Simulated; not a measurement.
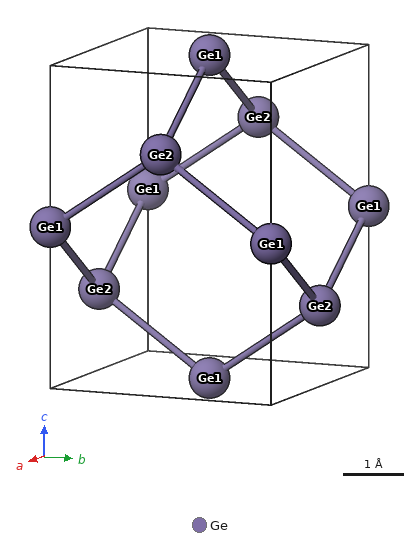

Figure 1. The input geometry of run 1 (ball-and-stick view of the cell 2 times as large as that of the calculation, set on its symmetry axes, seen slightly off an axis; atoms are numbered from 1 in the order of the input). Near neighbours in the crystal (not all of them lie inside the picture): Ge has 4 Ge at 2.45 Å.

**Mending a single-point calculation on Ge**

System: Ge (I4₁/amd, 2 atoms in the cell).
Method of run 1: DFT, gga, plane waves, PAW.

The structure derives from an entry of the Crystallography Open Database. Text and figures count atoms from 1; the logs count them from 0 in places.

## Input file, run 1
```yaml
crystal:
  lattice:
    - [0.0, 2.8675250898, 2.7528240862]
    - [2.8675250898, 0.0, 2.7528240862]
    - [2.8675250898, 2.8675250898, 0.0]
  atoms:
    - { symbol: Ge, position: [0.5, 0.5, 0.5] }
    - { symbol: Ge, position: [0.75, 0.75, 0.75] }
basis:
  ecutwfc: 420
kpoints:
  mp_grid: { grid: [16, 16, 16] }
hamiltonian:
  xc: gga
scf:
  occupations: { method: gaussian, width: 0.15 }
  max_iter: 60
output:
  forces: true
  eigenvalues: true
  stress: true
```

Launched with:
```bash
dft run input.yaml --threads 1 --pin off --max-ram 2560MiB --backend cpu --events-out ev --progress --plain --runs-dir out
```

Hardware: 1 thread of Intel Xeon @ 2.70GHz, 189 GiB of memory available, shared host.

## Output (run 1)
```
Error: YAML parse error: error: line 14 column 7: hamiltonian.xc: unknown variant `gga`, expected one of `lda`, `lda-pw`, `pw92`, `pbe`, `pbesol`, `rpbe`, `revpbe`, `blyp`, `pbe0`, `revpbe0`, `b3lyp`, `b3lyp5`, `hse06`, `wpbeh`, `hiss`, `lc_wpbe`, `cam_b3lyp`, `hf`, `r2scan`, `r2scanh`, `r2scan0`, `r2scan50`
  --> <input>:14:7
   |
12 |   mp_grid: { grid: [16, 16, 16] }
13 | hamiltonian:
14 |   xc: gga
   |       ^ hamiltonian.xc: unknown variant `gga`, expected one of `lda`, `lda-pw`, `pw92`, `pbe`, `pbesol`, `rpbe`, `revpbe`, `blyp`, `pbe0`, `revpbe0`, `b3lyp`, `b3lyp5`, `hse06`, `wpbeh`, `hiss`, `lc_wpbe`, `cam_b3lyp`, `hf`, `r2scan`, `r2scanh`, `r2scan0`, `r2scan50`
15 | scf:
16 |   occupations: { method: gaussian, width: 0.15 }
   |
```

Q: Diagnose this run and give a change of the input that cures it.

A: This input holds a deliberate fault: an unknown functional (`hamiltonian.xc`). The program refused the input: “YAML parse error: error: line 14 column 7: hamiltonian.xc: unknown variant `gga`, expected one of `lda`, `lda-pw`, `pw92`, `pbe`, `pbesol`, `rpbe`, `revpbe`, `blyp`, `pbe0`, `revpbe0`, `b3lyp`, `b3lyp5`, `hse06`, `wpbeh`, `hiss`, `lc_wpbe`, `cam_b3lyp`, `hf`, `r2scan`, `r2scanh`, `r2scan0`, `r2scan50` --> …”

A run of the same system that converges differs from this input as follows (lines with − go, lines with + come):
```diff
-  xc: gga
+  xc: pbesol
-  max_iter: 60
```

## Output, shortened to warnings, some set-up lines, iterations and results (run 2)
```
Basis set: ecut = 420 eV, 925 PW (Γ), exchange–correlation on 54×54×60 points (8 copies of the dense FFT grid, shifted against one another)
Symmetry: 16 space group operations
k-points: 349 of 4096
Initial density: superposition of atomic densities (neutral atoms: chi_scale 0, normalization atom), corrected by the library's trained network
[...]
SCF iter   1: F=—  HF=-8506.984229 eV  |F-HF|=—  |Δ(HF+E_count)|=         —  Δρ=2.55e-3  dr2=3.40e-3  ethr=1.77e-3  ⟨swp⟩=5.2  Hψ=28883  notcnv=0
SCF iter   2: F=—  HF=-8506.982911 eV  |F-HF|=—  |Δ(HF+E_count)|=   1.32e-3  Δρ=1.81e-3  dr2=1.86e-3  ethr=1.21e-5  ⟨swp⟩=1.3  Hψ=9187  notcnv=0
SCF iter   3: F=—  HF=-8506.983010 eV  |F-HF|=—  |Δ(HF+E_count)|=   9.86e-5  Δρ=9.51e-4  dr2=2.13e-4  ethr=6.65e-6  ⟨swp⟩=2.0  Hψ=11170  notcnv=0
SCF iter   4: F=—  HF=-8506.982886 eV  |F-HF|=—  |Δ(HF+E_count)|=   1.24e-4  Δρ=3.24e-4  dr2=1.02e-4  ethr=7.62e-7  ⟨swp⟩=2.0  Hψ=11170  notcnv=0
SCF iter   5: F=—  HF=-8506.982874 eV  |F-HF|=—  |Δ(HF+E_count)|=   1.23e-5  Δρ=1.56e-4  dr2=2.36e-5  ethr=3.65e-7  ⟨swp⟩=2.0  Hψ=11169  notcnv=0
SCF iter   6: F=—  HF=-8506.982886 eV  |F-HF|=—  |Δ(HF+E_count)|=   1.26e-5  Δρ=3.69e-5  dr2=1.21e-6  ethr=8.43e-8  ⟨swp⟩=2.0  Hψ=7740  notcnv=0
SCF iter   7: F=-8506.982887 eV  HF=-8506.982887 eV  |F-HF|=3.24e-8  |Δ(HF+E_count)|=   9.47e-7  Δρ=1.10e-5  dr2=3.46e-8  ethr=3.57e-10  ⟨swp⟩=3.1  Hψ=23827  notcnv=0
SCF 1 converged in 7 iterations: F = -8506.982887 eV  dr2 = 3.46e-8
SCF converged after 7 iterations
Free energy (F): -8506.982887 eV
Harris-Foulkes:  -8506.982887 eV  (|F-HF|=3.24e-8)
Internal energy: -8506.982244 eV  (E = F + TS)
E sigma→0 (E₀):  -8506.982565 eV
Entropy (-TS):   -0.000643 eV (-0.322 meV/atom)
Fermi energy:    8.503885 eV
--- Per-component energies (eV) ---
  E_band       = -302.396130
  E_kinetic    = 223.245274
  E_local      = -4942.571024  (includes V_loc(G=0)·N_el)
  E_nonlocal   = 840.344939
  E_hartree    = 2166.380639
  E_xc         = -150.025192
  E_vxc        = -129.578627  (∫ρ·V_xc dr)
  E_paw        = -3958.241649  (= ΣΔE_a)
  E_vpaw       = -626.613776  (= ΣTr[D̂ρ^β])
  E_aug_tail   = 0.000606  (compensation charges beyond the density's cutoff)
  E_ewald      = -2687.951709
  E_core_change = 1.835872  (= ΣΔE_core)
  E_smearing   = -0.000643  (= −TS)
  E_closure    = -0.000000  (closes the sum)
  Σ components = -8506.982887   (vs F -8506.982887, Δ=0.00e0)
--- Forces (eV/Å), atoms counted from 1 ---
  atom   1  Ge     0.00000000    -0.00000000     0.00000000
  atom   2  Ge     0.00000000    -0.00000000     0.00000000
  max |Σ_I F_I| component: 1.73e-18 eV/Å
--- Stress (GPa, compression-positive) ---
       -0.224858       0.000000       0.000000
        0.000000      -0.224858       0.000000
        0.000000       0.000000       2.453170
  P = ⅓ Tr σ = 0.6678 GPa (6.678 kbar)
```

## The two runs side by side

| quantity | run 1 | run 2 |
| --- | --- | --- |
| outcome | refused | converged |
| free energy per atom (eV) | – | −4253.4914 |
| gap on the mesh (eV) | – | 0.08 |
| pressure (GPa) | – | 0.67 |
| volume per atom (Å³) | – | 22.64 |
| largest force (eV/Å) | – | 0.000 |
| SCF iterations | – | 7 |
| irreducible k-points | – | 349 |
| plane waves at Γ | – | 925 |
